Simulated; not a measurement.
## AlP: geometry relaxation (part 3 of 3)

AlP (slab, 16 atoms in the cell); DFT PBE+D3(BJ), scalar-relativistic, plane waves, PAW, no spin polarisation; cutoff 420 eV, 4×4×1 k-mesh, Gaussian smearing of 0.05 eV. The structure derives from a Materials Project entry. The input holds or restrains some coordinates. It belongs to a series of runs on one base structure; here: clean slab, lower half held.

Geometry of the input (Å; fractional positions):
```
6.3210  0.0000  0.0000
0.0000  6.6647  0.0000
0.0000  0.0000  22.7718
Al 0.9998  0.1667  0.3733
Al 0.4998  0.8333  0.3733
P  0.6252  0.1667  0.3733
P  0.1252  0.8333  0.3733
Al 0.9998  0.6667  0.4578
Al 0.4998  0.3333  0.4578
P  0.6252  0.6667  0.4578
P  0.1252  0.3333  0.4578
Al 0.9998  0.1667  0.5422
Al 0.4998  0.8333  0.5422
P  0.6252  0.1667  0.5422
P  0.1252  0.8333  0.5422
Al 0.9998  0.6667  0.6267
Al 0.4998  0.3333  0.6267
P  0.6252  0.6667  0.6267
P  0.1252  0.3333  0.6267
```

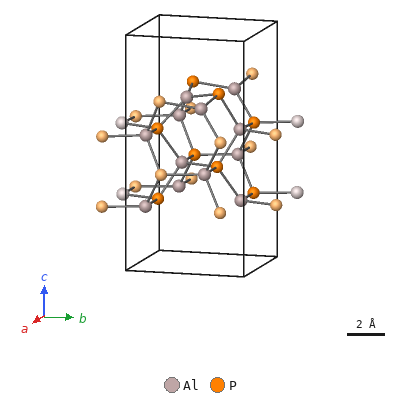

*The geometry at step 3 of the log (ball-and-stick view of the cell of the calculation, with the vacuum cut short, seen slightly off an axis; neighbours outside the cell are drawn fainter).*

What the program printed, continued:
```
--- Per-component energies (eV) ---
  E_band       = -381.595808
  E_kinetic    = 736.024515
  E_local      = -15472.793435  (includes V_loc(G=0)·N_el)
  E_nonlocal   = 357.007832
  E_hartree    = 7398.936166
  E_xc         = -804.083537
  E_vxc        = -709.312227  (∫ρ·V_xc dr)
  E_paw        = -8294.530271  (= ΣΔE_a)
  E_vpaw       = -90.374828  (= ΣTr[D̂ρ^β])
  E_aug_tail   = 0.000009  (compensation charges beyond the density's cutoff)
  E_efield     = 0.001250  (sawtooth field / dipole correction)
  E_vefield    = -0.002537  (∫n·V_field dr)
  E_ewald      = 5729.524718
  E_disp       = -3.532787  (pairwise vdW)
  E_smearing   = -0.000000  (= −TS)
  E_closure    = 0.000000  (closes the sum)
  Σ components = -10353.445539   (vs F -10353.445539, Δ=0.00e0)
--- Forces (eV/Å), atoms counted from 1 ---
  atom   1  Al    -0.72105167    -0.96070506     1.19667145
  atom   2  Al    -0.72105167     0.96070506     1.19667145
  atom   3  P      0.50933468     0.00969777    -0.86835165
  atom   4  P      0.50933468    -0.00969777    -0.86835165
  atom   5  Al     0.16663485     0.30749024    -0.15426386
  atom   6  Al     0.16663485    -0.30749024    -0.15426386
  atom   7  P      0.05137123    -0.18703741    -0.17356149
  atom   8  P      0.05137123     0.18703741    -0.17356149
  atom   9  Al    -0.00271141    -0.02265568     0.00277174
  atom  10  Al    -0.00271141     0.02265568     0.00277174
  atom  11  P      0.00963642     0.00272227    -0.02061941
  atom  12  P      0.00963642    -0.00272227    -0.02061941
  atom  13  Al    -0.01560721     0.00139894     0.01045416
  atom  14  Al    -0.01560721    -0.00139894     0.01045416
  atom  15  P      0.00240662    -0.00310717     0.00686194
  atom  16  P      0.00240662     0.00310717     0.00686194
  max |Σ_I F_I| component: 7.43e-5 eV/Å
--- Band table (eV; the first three rows and the last of 9) ---
  k-point 0: bands = ["-13.0086", "-12.0292", "-11.4548", "-11.4137", "-11.0605", "-10.8503", "-10.7924", "-10.4859", "-7.1570", "-6.8277", "-6.4664", "-6.1048", "-6.0224", "-5.6798", "-5.4234", "-5.0851", "-4.7143", "-4.5972", "-4.5071", "-3.9067", "-3.8886", "-3.8217", "-3.5417", "-3.4824", "-3.0940", "-3.0834", "-2.6536", "-2.5921", "-2.2892", "-2.0836", "-1.8520", "-1.7746", "-0.1836", "-0.1197", "0.1437", "1.2008", "1.2768", "1.5144", "1.7777", "2.3777", "2.5209", "2.6456", "2.6740", "2.8341", "2.9763", "3.1228", "3.2863", "3.4594"]
  k-point 1: bands = ["-12.8622", "-11.9623", "-11.8088", "-11.3858", "-11.1613", "-10.8540", "-10.7333", "-10.4464", "-7.0585", "-6.7069", "-6.5552", "-6.3100", "-5.8146", "-5.5722", "-5.2804", "-5.0566", "-4.9580", "-4.6021", "-4.4426", "-4.0251", "-3.8400", "-3.6676", "-3.4237", "-3.2792", "-3.1699", "-3.0267", "-2.6926", "-2.5245", "-2.4251", "-2.2672", "-1.9263", "-1.7489", "-0.1264", "0.0698", "0.3931", "0.9838", "1.3730", "1.6540", "1.7478", "1.8906", "2.0526", "2.5180", "2.7040", "2.8730", "3.0256", "3.1215", "3.2760", "3.3991"]
  k-point 2: bands = ["-12.4870", "-12.4044", "-11.6994", "-11.5698", "-11.0473", "-10.9971", "-10.7008", "-10.4299", "-6.8878", "-6.6935", "-6.6057", "-6.4522", "-5.6151", "-5.4741", "-5.1793", "-5.0106", "-4.7980", "-4.7853", "-4.4823", "-4.1959", "-3.8329", "-3.6513", "-3.4186", "-3.3747", "-2.9208", "-2.8673", "-2.6500", "-2.5998", "-2.2808", "-2.2756", "-2.1071", "-1.8165", "-0.0718", "-0.0153", "0.6005", "0.6169", "1.2767", "1.7187", "2.0695", "2.2704", "2.4007", "2.5853", "2.6028", "2.6656", "2.7192", "2.8005", "2.8764", "3.0879"]
  k-point 8: bands = ["-11.9250", "-11.9250", "-11.8445", "-11.8445", "-11.2387", "-11.2387", "-10.9777", "-10.9777", "-6.7020", "-6.7020", "-6.3380", "-6.3380", "-5.6985", "-5.6985", "-5.4895", "-5.4895", "-3.7458", "-3.7458", "-3.5420", "-3.5420", "-3.4203", "-3.4203", "-3.2324", "-3.2324", "-3.1125", "-3.1125", "-2.9773", "-2.9773", "-2.6643", "-2.6643", "-1.9824", "-1.9824", "-0.3877", "-0.3877", "0.2798", "0.2798", "1.5705", "1.5705", "1.7301", "1.7301", "1.9661", "1.9661", "2.2151", "2.2151", "2.5778", "2.5778", "2.9807", "2.9807"]
--- Relaxed structure (5 steps of the walk, 5 accepted, 0 SCFs on fresh bases) ---
  F+E_penalty+E_count = -10353.44553900 eV   max|allowed force component| = 2.266e-2 eV/Å
  atoms:
    - { symbol: Al, position: [0.9998097187999999, 0.1666666667, 0.3732690064] }
    - { symbol: Al, position: [0.4998097188, 0.8333333332999999, 0.3732690064] }
    - { symbol: P, position: [0.6251902812, 0.1666666667, 0.3732690064] }
    - { symbol: P, position: [0.1251902812, 0.8333333332999999, 0.3732690064] }
    - { symbol: Al, position: [0.9998097187999999, 0.6666666667, 0.45775633549999994] }
    - { symbol: Al, position: [0.4998097188, 0.3333333333, 0.45775633549999994] }
    - { symbol: P, position: [0.6251902812, 0.6666666667, 0.45775633549999994] }
    - { symbol: P, position: [0.1251902812, 0.3333333333, 0.45775633549999994] }
    - { symbol: Al, position: [0.9959836872395186, 0.16960789381422442, 0.5450299284026124] }
    - { symbol: Al, position: [0.4959836872395188, 0.8303921061857755, 0.5450299284026124] }
    - { symbol: P, position: [0.619667532008068, 0.16585673795679218, 0.5437454458358568] }
    - { symbol: P, position: [0.11966753200806796, 0.8341432620432078, 0.5437454458358568] }
    - { symbol: Al, position: [0.9523232962349027, 0.6117353648248602, 0.6075363681622844] }
    - { symbol: Al, position: [0.45232329623490275, 0.3882646351751397, 0.6075363681622844] }
    - { symbol: P, position: [0.6094551432841485, 0.6856647870658901, 0.6340555377489612] }
    - { symbol: P, position: [0.10945514328414858, 0.31433521293410976, 0.6340555377489612] }
```

Trajectory as extended XYZ (Å, eV, eV/Å), 5 frames, from step=1 to step=5:
```
16
Lattice="6.3210 0.0000 0.0000 0.0000 6.6647 0.0000 0.0000 0.0000 22.7718" Properties=species:S:1:pos:R:3:forces:R:3 step=1 energy=-10352.22582
Al    6.3198    1.1108    8.5000   -0.6881  -0.9275   1.2309
Al    3.1593    5.5539    8.5000   -0.6881   0.9275   1.2309
P     3.9518    1.1108    8.5000    0.4978   0.0043  -0.8326
P     0.7913    5.5539    8.5000    0.4978  -0.0043  -0.8326
Al    6.3198    4.4431   10.4239   -0.0077   0.0738  -0.1615
Al    3.1593    2.2216   10.4239   -0.0077  -0.0738  -0.1615
P     3.9518    4.4431   10.4239    0.1980  -0.3460  -0.5195
P     0.7913    2.2216   10.4239    0.1980   0.3460  -0.5195
Al    6.3198    1.1108   12.3479   -0.0078   0.0736   0.1620
Al    3.1593    5.5539   12.3479   -0.0078  -0.0736   0.1620
P     3.9518    1.1108   12.3479    0.1980  -0.3460   0.5186
P     0.7913    5.5539   12.3479    0.1980   0.3460   0.5186
Al    6.3198    4.4431   14.2718   -0.6882  -0.9277  -1.2307
Al    3.1593    2.2216   14.2718   -0.6882   0.9277  -1.2307
P     3.9518    4.4431   14.2718    0.4977   0.0045   0.8323
P     0.7913    2.2216   14.2718    0.4977  -0.0045   0.8323
16
Lattice="6.3210 0.0000 0.0000 0.0000 6.6647 0.0000 0.0000 0.0000 22.7718" Properties=species:S:1:pos:R:3:forces:R:3 step=2 energy=-10352.92820
Al    6.3198    1.1108    8.5000   -0.7039  -0.9481   1.2179
Al    3.1593    5.5539    8.5000   -0.7039   0.9481   1.2179
P     3.9518    1.1108    8.5000    0.5049   0.0053  -0.8481
P     0.7913    5.5539    8.5000    0.5049  -0.0053  -0.8481
Al    6.3198    4.4431   10.4239    0.1025   0.2022  -0.0737
Al    3.1593    2.2216   10.4239    0.1025  -0.2022  -0.0737
P     3.9518    4.4431   10.4239    0.1900  -0.3201  -0.3991
P     0.7913    2.2216   10.4239    0.1900   0.3201  -0.3991
Al    6.3360    1.1309   12.3799    0.0546   0.1294   0.1705
Al    3.1755    5.5337   12.3799    0.0546  -0.1294   0.1705
P     3.9730    1.0833   12.3535    0.0480  -0.0386   0.2874
P     0.8125    5.5813   12.3535    0.0480   0.0386   0.2874
Al    6.2593    4.3258   14.1285   -0.3849  -0.6556  -0.8233
Al    3.0988    2.3389   14.1285   -0.3849   0.6556  -0.8233
P     3.9472    4.5020   14.3646    0.1898  -0.0182   0.4692
P     0.7867    2.1627   14.3646    0.1898   0.0182   0.4692
16
Lattice="6.3210 0.0000 0.0000 0.0000 6.6647 0.0000 0.0000 0.0000 22.7718" Properties=species:S:1:pos:R:3:forces:R:3 step=3 energy=-10353.31467
Al    6.3198    1.1108    8.5000   -0.7178  -0.9675   1.2072
Al    3.1593    5.5539    8.5000   -0.7178   0.9675   1.2072
P     3.9518    1.1108    8.5000    0.5110   0.0072  -0.8639
P     0.7913    5.5539    8.5000    0.5110  -0.0072  -0.8639
Al    6.3198    4.4431   10.4239    0.1882   0.3048  -0.0280
Al    3.1593    2.2216   10.4239    0.1882  -0.3048  -0.0280
P     3.9518    4.4431   10.4239    0.1756  -0.2743  -0.2695
P     0.7913    2.2216   10.4239    0.1756   0.2743  -0.2695
Al    6.3526    1.1507   12.4159    0.0167   0.0016   0.1326
Al    3.1921    5.5140   12.4159    0.0167  -0.0016   0.1326
P     3.9816    1.0810   12.3682   -0.0184   0.0206   0.0524
P     0.8211    5.5837   12.3682   -0.0184  -0.0206   0.0524
Al    6.1926    4.2078   13.9885   -0.2336  -0.3234  -0.3579
Al    3.0321    2.4569   13.9885   -0.2336   0.3234  -0.3579
P     3.9417    4.5347   14.4381    0.0793   0.0137   0.1277
P     0.7812    2.1300   14.4381    0.0793  -0.0137   0.1277
16
Lattice="6.3210 0.0000 0.0000 0.0000 6.6647 0.0000 0.0000 0.0000 22.7718" Properties=species:S:1:pos:R:3:forces:R:3 step=4 energy=-10353.43634
Al    6.3198    1.1108    8.5000   -0.7182  -0.9597   1.2020
Al    3.1593    5.5539    8.5000   -0.7182   0.9597   1.2020
P     3.9518    1.1108    8.5000    0.5094   0.0091  -0.8664
P     0.7913    5.5539    8.5000    0.5094  -0.0091  -0.8664
Al    6.3198    4.4431   10.4239    0.1527   0.2799  -0.1631
Al    3.1593    2.2216   10.4239    0.1527  -0.2799  -0.1631
P     3.9518    4.4431   10.4239    0.0680  -0.1878  -0.1742
P     0.7913    2.2216   10.4239    0.0680   0.1878  -0.1742
Al    6.3028    1.1290   12.4131    0.0458   0.0221   0.0040
Al    3.1423    5.5357   12.4131    0.0458  -0.0221   0.0040
P     3.9297    1.1044   12.3751    0.0035  -0.0527   0.0190
P     0.7692    5.5603   12.3751    0.0035   0.0527   0.0190
Al    6.0608    4.1110   13.8733   -0.1000  -0.1027  -0.0641
Al    2.9003    2.5537   13.8733   -0.1000   0.1027  -0.0641
P     3.8686    4.5634   14.4368    0.0399   0.0035   0.0442
P     0.7081    2.1013   14.4368    0.0399  -0.0035   0.0442
16
Lattice="6.3210 0.0000 0.0000 0.0000 6.6647 0.0000 0.0000 0.0000 22.7718" Properties=species:S:1:pos:R:3:forces:R:3 step=5 energy=-10353.44554
Al    6.3198    1.1108    8.5000   -0.7211  -0.9607   1.1967
Al    3.1593    5.5539    8.5000   -0.7211   0.9607   1.1967
P     3.9518    1.1108    8.5000    0.5093   0.0097  -0.8684
P     0.7913    5.5539    8.5000    0.5093  -0.0097  -0.8684
Al    6.3198    4.4431   10.4239    0.1666   0.3075  -0.1543
Al    3.1593    2.2216   10.4239    0.1666  -0.3075  -0.1543
P     3.9518    4.4431   10.4239    0.0514  -0.1870  -0.1736
P     0.7913    2.2216   10.4239    0.0514   0.1870  -0.1736
Al    6.2956    1.1304   12.4113   -0.0027  -0.0227   0.0028
Al    3.1351    5.5343   12.4113   -0.0027   0.0227   0.0028
P     3.9169    1.1054   12.3821    0.0096   0.0027  -0.0206
P     0.7564    5.5593   12.3821    0.0096  -0.0027  -0.0206
Al    6.0196    4.0770   13.8347   -0.0156   0.0014   0.0105
Al    2.8591    2.5877   13.8347   -0.0156  -0.0014   0.0105
P     3.8524    4.5697   14.4386    0.0024  -0.0031   0.0069
P     0.6919    2.0949   14.4386    0.0024   0.0031   0.0069
```

Summary:

| quantity | value |
| --- | --- |
| outcome | converged under the restraints of the input |
| electrons treated | 64 |
| free energy | −10353.4455 eV |
| work function, top face | 4.86 eV |
| work function, bottom face | 4.36 eV |
| Fermi energy | −1.068 eV |
| gap on the k-point mesh | 1.36 eV |
| final volume | 959.31 Å³ |
| work function (upper face) | 4.86 eV |
| largest force (length of the vector) at the end, held atoms and coordinates included | 1.696 eV/Å |
| hardware | 2 threads of Intel Xeon @ 2.70GHz, 189 GiB of memory available, shared host |
| wall time | 2.3 min (CPU time 4.5 min) |
| peak memory | 1.1 GiB |

The program warns: the exchange-correlation potential is rough where the density is thin.
